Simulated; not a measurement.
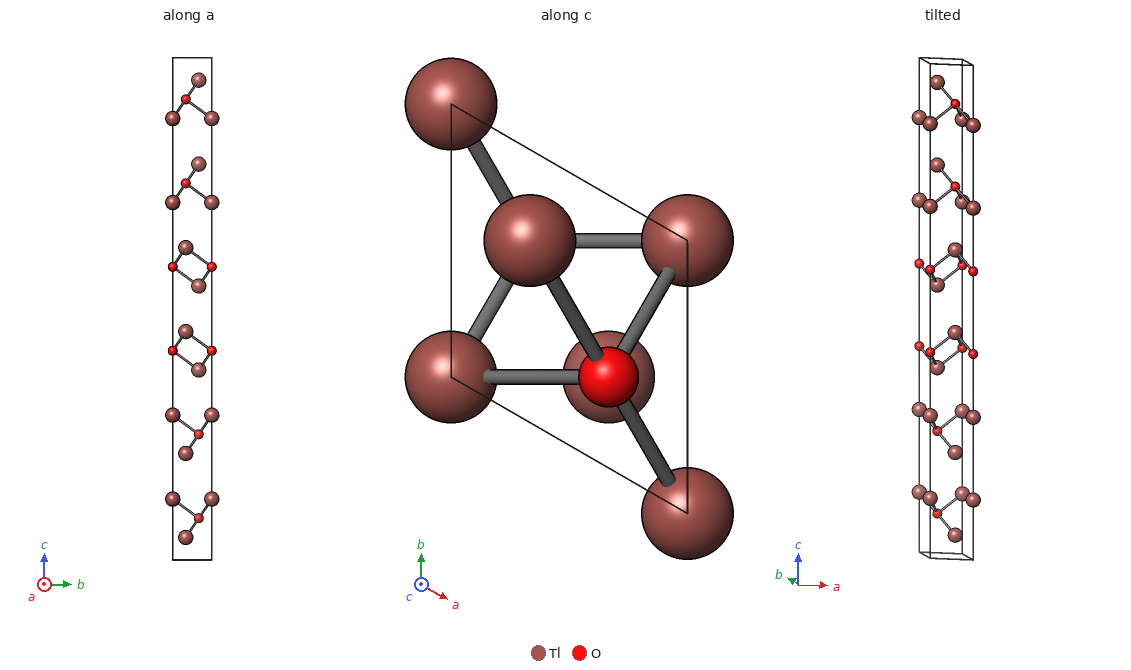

The image is a ball-and-stick drawing of a crystal, viewed along the a axis, along the c axis and slightly off an axis. The conventional unit cell is outlined; an atom on or near a face, edge or corner is repeated at each equivalent position.

Formula?

Answer. Tl₂O. The cell holds 12 Tl, 6 O, counting shared atoms by their share.

Give the crystal system and centring.

Answer. Rhombohedral (trigonal R) lattice; the crystal system is trigonal.

Which of the 230 space groups is it?

Answer. R-3m (No. 166), with Tl on 6c, Tl on 6c and O on 6c.

What is the coordination of Tl?

Answer. Three O in a trigonal pyramidal arrangement.

Is the bonded network molecular, chain-like, layered or three-dimensional?

Answer. The contacts within bonding distance build Tl2O layers parallel to (001).

Origin of the cell: a structure based on an entry of the Crystallography Open Database. The cell was then strained or its atoms displaced on purpose. It was set up as input for a calculation with the program.

Time and hardware: the r2SCAN fixed-volume relaxation behind this (6 atoms in its input) was stopped at its time limit after 4.9 min of wall time on one thread of Arm Neoverse V2. The host was shared, so the time is rough. The program was a development build.
